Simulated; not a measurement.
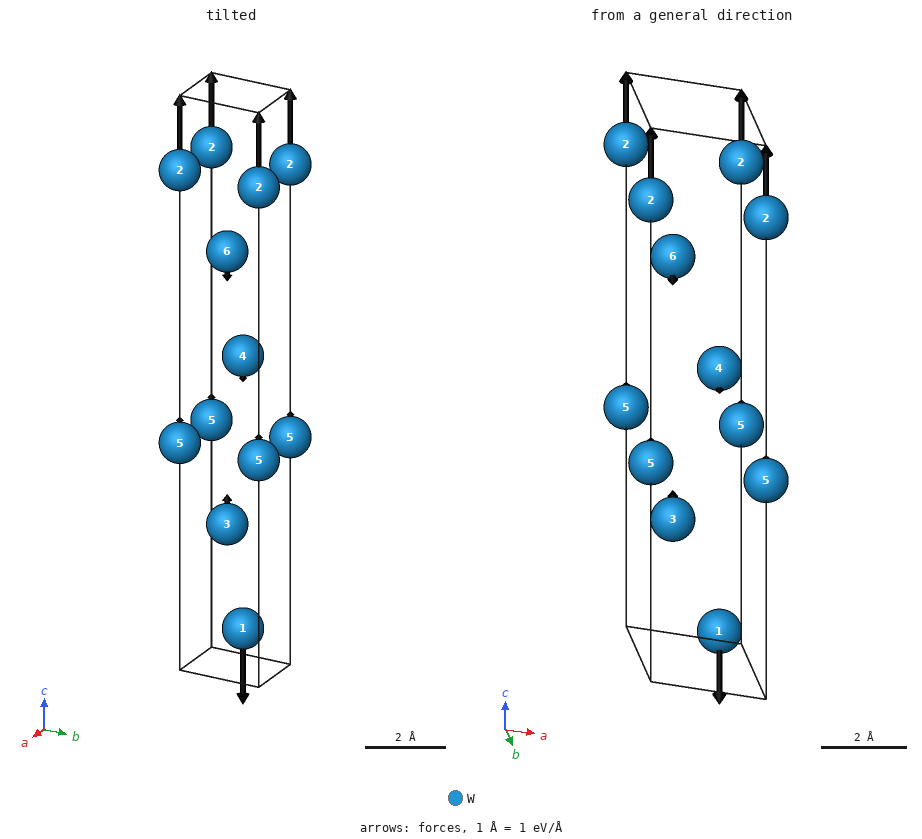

Drawn in the spheres-only manner and seen slightly off an axis and from a general direction. The frame is the simulation cell; atoms at its boundary are shown with their periodic copies. The arrows are the computed forces on the atoms.

System: W. Run with DFT PBEsol, scalar-relativistic, plane waves, PAW and these settings: cutoff 420 eV, k-grid 19×19×4, Gaussian smearing of 0.15 eV, no spin polarisation.

Q: Is this an equilibrium geometry?

A: No. The atoms still feel forces of up to about 1.5 eV/Å, far above a usual threshold of 0.01 to 0.03 eV/Å.

Q: Which atom is pushed hardest?

A: W1 and W2, about 1.5 eV/Å.

The structure was taken from a structure as deposited in the Crystallography Open Database. The cell was then strained or its atoms displaced on purpose. It was the input of a calculation with the program.

Timing: the PBEsol single point behind this (6 atoms in its input) took 29 s on 2 threads of Intel Xeon Platinum 8259CL (Skylake/Cascade Lake), with a peak memory of 0.81 GiB. The host was shared with other jobs. The program was a development build.
